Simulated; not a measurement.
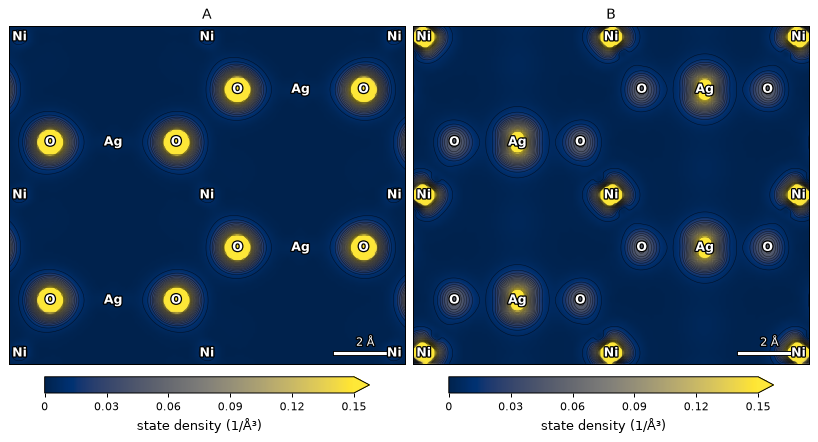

NiAgO₂: densities of the states in two energy windows, on the (110) plane of the conventional cell.

Space group P6_3/mmc; not relaxed (largest force 0.4 eV/Å); spin-polarised. Net moment 2.0 μB in the 8-atom cell of the calculation; other magnetic orders weren't tried. Effective Hubbard U: 6.2 eV on Ni d. The cell comes from a database of computed structures, not from a measurement.

The calculation used DFT PBE+U, scalar-relativistic, plane waves, PAW.

Core electrons are frozen (PAW), so the fields are smoothed inside the atomic spheres.

```
CELL_PARAMETERS angstrom
2.99916 0.00000 0.00000
-1.49958 2.59735 0.00000
0.00000 0.00000 12.31513
ATOMIC_POSITIONS crystal
Ni 0.00000 0.00000 0.50000
Ni 0.00000 0.00000 0.00000
Ag 0.66667 0.33333 0.75000
Ag 0.33333 0.66667 0.25000
O 0.33333 0.66667 0.41806
O 0.66667 0.33333 0.91806
O 0.66667 0.33333 0.58194
O 0.33333 0.66667 0.08194
```

> The windows, about the Fermi level, are −18.9 to −17.1 eV and −4.9 to −2.5 eV. Which panel shows which?

Panel A: −18.9 to −17.1 eV, a separate group of bands (semicore or deep states), mainly O 2s (90 %).
Panel B: −4.9 to −2.5 eV, the middle third of the occupied valence band, mainly Ag 4d (50 %), Ni 3d (25 %) and O 2p (20 %).
The characters are Löwdin shares on a minimal set of atomic orbitals.

Of two timed runs behind this (inputs of 8 atoms), the shorter took 28 s of wall time and the longer 66 s, on 2 threads of Arm Neoverse V1. Launch command: `dft run input.yaml --threads 2 --pin off --max-ram 4096MiB --backend cpu --events-out ev --progress --plain --runs-dir out`. The hosts were shared with other jobs. The program was a development build.
